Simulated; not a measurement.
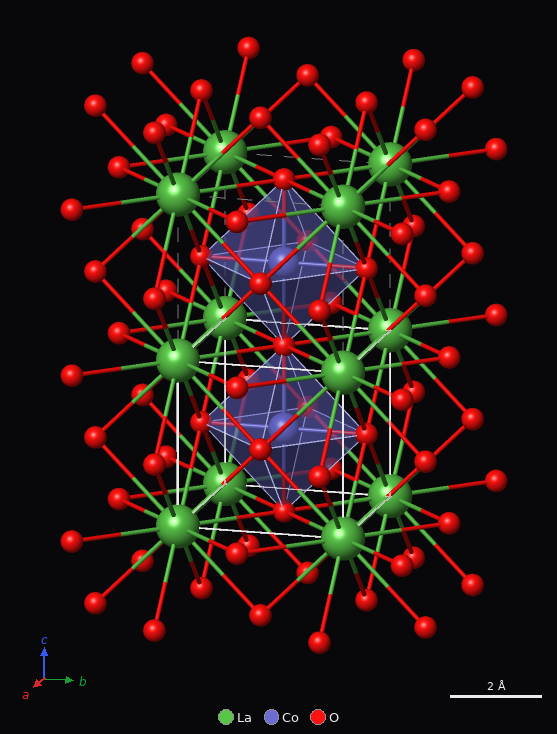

Shown here is a polyhedral view of the crystal, taken slightly off an axis. Solid lines give the conventional unit cell, repeated here 1×1×2 times. Some atoms of the next cells are drawn as well.

Sticks mark Co–O up to 2.40 Å, La–O up to 3.40 Å (cut-off distances).

The composition is LaCoO₃.

Question: Which known structure type is this?

Answer: Cubic perovskite.

Question: What does the coordination shell of Co look like?

Answer: Each Co has six O in an octahedral arrangement at about 1.9 Å.

Question: What kind of network do the bonds form?

Answer: The bonds build a three-dimensional framework.

The geometry is that of a structure as deposited in the Crystallography Open Database, scaled to 99.6 % of the listed volume, without relaxation. It was run through an electronic-structure code as a DFT input.

At this level of theory the cell isn't at rest (compressed, at 10 GPa), so its distances can differ from those at equilibrium, the more so the softer the solid.

Run time: the run behind this (10 atoms in its input) needed 2.5 min of wall time on 2 threads of Arm Neoverse V2, with a peak memory of 1.3 GiB. The host was shared, so the time is rough. The program was a development build.
